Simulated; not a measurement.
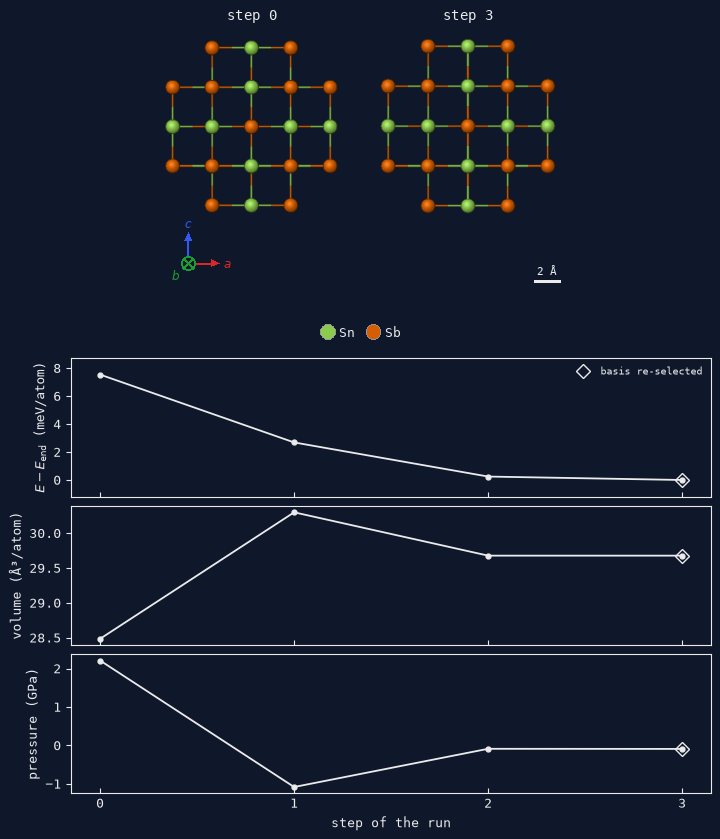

First and last geometry of a relaxation of solid SnSb (a generated structure, set up in Fm-3m), with the history of the run. Style: ball-and-stick. Shown: the conventional cell (4 times the calculation's cell), along the b axis. Lengths and directions refer to the drawn axes.

Case: Ge → Sn on all its sites, cell and atoms relaxed.

These are results of DFT PBE, scalar-relativistic, plane waves, PAW, not measurements. (plane-wave cutoff 420 eV; k-point mesh 12 × 12 × 12; occupations gaussian; smearing width 0.1 eV; no spin polarisation; cell and atoms relaxed; force threshold 0.01 eV/Å; at most 60 steps)

Question: Read the history and describe the run.

Answer: It converged. The energy falls by 7.5 meV per atom in 2 accepted moves (3 points after the start). All forces vanish by symmetry, so only the cell relaxes. Pressure: 2.21 GPa at the start and −0.09 GPa at the end. At 1 point the geometry stayed and the basis and grid were re-selected for the new cell (energy shift of 0.2 meV per atom at most each time). The atoms keep their places relative to the cell (all moves are under 0.005 Å). The drawn cell changes as follows: a = b = c 6.108 → 6.192 Å (+1.4 %); the volume changes by +4.2 %. Near-neighbour distances that change, for instance: Sb–Sn 3.054 → 3.096 Å. The space group stays Fm-3m (No. 225). The run took roughly 24 core-seconds on a shared host.
